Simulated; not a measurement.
The calculation's input:

```
crystal:
  lattice:
    - [2.8577415358, 0.0, 0.0]
    - [0.0, 12.124370513, 0.0]
    - [0.0, 0.0, 17.4464492147]
  atoms:
    - { symbol: Al, position: [1.0, 0.9444444444, 0.9820510681] }
    - { symbol: Al, position: [1.0, 0.5555555556, 0.1092005027] }
    - { symbol: Al, position: [1.0, 0.1111111111, 0.2184010053] }
    - { symbol: Al, position: [1.0, 0.6666666667, 0.327601508] }
    - { symbol: Al, position: [1.0, 0.2222222222, 0.4368020106] }
    - { symbol: Al, position: [1.0, 0.7777777778, 0.0546002513] }
    - { symbol: Al, position: [1.0, 0.3333333333, 0.163800754] }
    - { symbol: Al, position: [1.0, 0.8888888889, 0.2730012566] }
    - { symbol: Al, position: [1.0, 0.4444444444, 0.3822017593] }
    - { symbol: Al, position: [0.5, 0.3888888889, 0.0273001257] }
    - { symbol: Al, position: [0.5, 0.9444444444, 0.1365006283] }
    - { symbol: Al, position: [0.5, 0.5, 0.245701131] }
    - { symbol: Al, position: [0.5, 0.0555555556, 0.3549016336] }
    - { symbol: Al, position: [0.5, 0.5555555556, 0.4820510681] }
    - { symbol: Al, position: [0.5, 0.1666666667, 0.081900377] }
    - { symbol: Al, position: [0.5, 0.7222222222, 0.1911008797] }
    - { symbol: Al, position: [0.5, 0.2777777778, 0.3003013823] }
    - { symbol: Al, position: [0.5, 0.8333333333, 0.409501885] }
    - { symbol: Al, position: [0.5, 0.0555555556, 0.8822017593] }
    - { symbol: Al, position: [0.5, 0.6111111111, 0.7730012566] }
    - { symbol: Al, position: [0.5, 0.1666666667, 0.663800754] }
    - { symbol: Al, position: [0.5, 0.7222222222, 0.5546002513] }
    - { symbol: Al, position: [0.5, 0.2777777778, 0.9368020106] }
    - { symbol: Al, position: [0.5, 0.8333333333, 0.827601508] }
    - { symbol: Al, position: [0.5, 0.3888888889, 0.7184010053] }
    - { symbol: Al, position: [0.5, 0.9444444444, 0.6092005027] }
    - { symbol: Al, position: [1.0, 0.4444444444, 0.8549016336] }
    - { symbol: Al, position: [1.0, 1.0, 0.745701131] }
    - { symbol: Al, position: [1.0, 0.5555555556, 0.6365006283] }
    - { symbol: Al, position: [1.0, 0.1111111111, 0.5273001257] }
    - { symbol: Al, position: [1.0, 0.6666666667, 0.909501885] }
    - { symbol: Al, position: [1.0, 0.2222222222, 0.8003013823] }
    - { symbol: Al, position: [1.0, 0.7777777778, 0.6911008797] }
    - { symbol: Al, position: [1.0, 0.3333333333, 0.581900377] }
basis:
  ecutwfc: 420
kpoints:
  mp_grid: { grid: [12, 4, 2] }
hamiltonian:
  xc: pbe
scf:
  occupations: { method: gaussian, width: 0.1 }
output:
  forces: true
  stress: true
  eigenvalues: true
  populations: true
  write_density: true
  write_potential: true
  elf: true
  volumetric_format: npy
relax:
  adjacent_minimum: "off"
  f_tol: 0.02
  max_steps: 60
  cell: { fix: [a, b, alpha, beta, gamma], stress_tol: 0.1 }
```

Run with:

```sh
dft run input.yaml --threads 4 --pin off --max-ram 11264MiB --backend cpu --events-out ev --progress --plain --runs-dir out
```

The fields are those of the relaxed geometry.

Theory: DFT PBE, scalar-relativistic, plane waves, PAW.

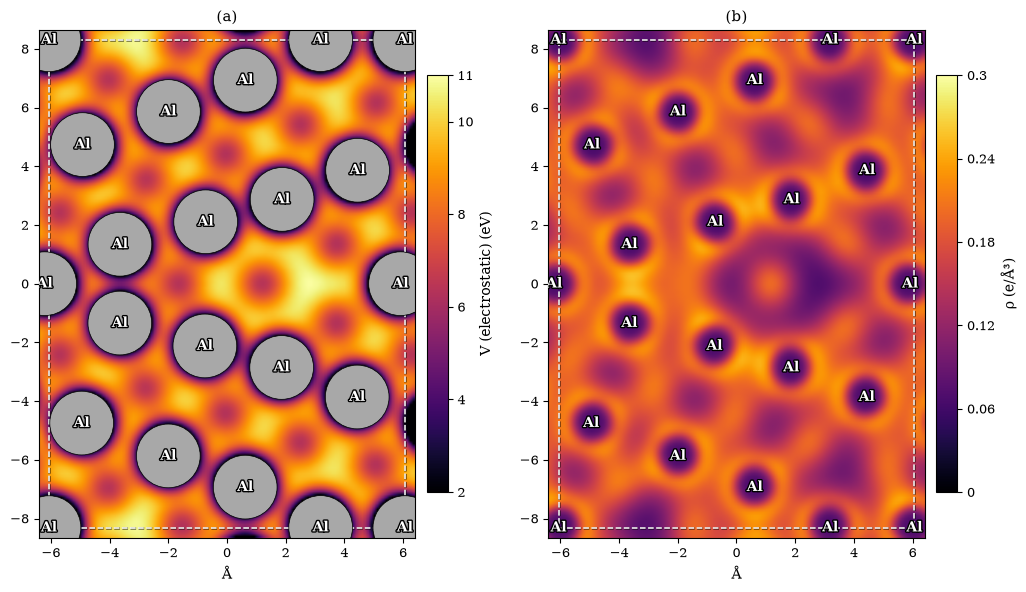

Al (interface cell). (a) electrostatic potential energy of an electron; (b) valence pseudo-density on the (100) plane of the calculation cell. Grey discs cover the atomic cores in the potential map.

The density is the valence pseudo-density of a PAW calculation; it isn't the true density close to the nuclei.

Q: Describe what can be read from this map.

A:
- The plane passes through Al nuclei.
- Al–Al (2.68 Å): the density is about 0.25 e/Å³ at the midpoint.
- Al–Al (2.76 Å): the density is about 0.22 e/Å³ at the midpoint.
- Al–Al (2.83 Å): ρ is about 0.21 e/Å³ halfway.
- Al–Al (2.87 Å): ρ is about 0.19 e/Å³ halfway.
- Al–Al (2.91 Å): the density is about 0.19 e/Å³ at the midpoint.
- Between the atoms the lowest density in this plane is 0.07 e/Å³.
- Outside the cores the potential energy rises away from the atoms and is highest about 2.1 Å from the nearest atoms; its zero is arbitrary.

Time and hardware: the PBE cell relaxation behind this (34 atoms in its input) needed 48 min on 4 threads of AMD EPYC (Zen 3), with a peak memory of 2.5 GiB. The host was shared, and the program was a development build.
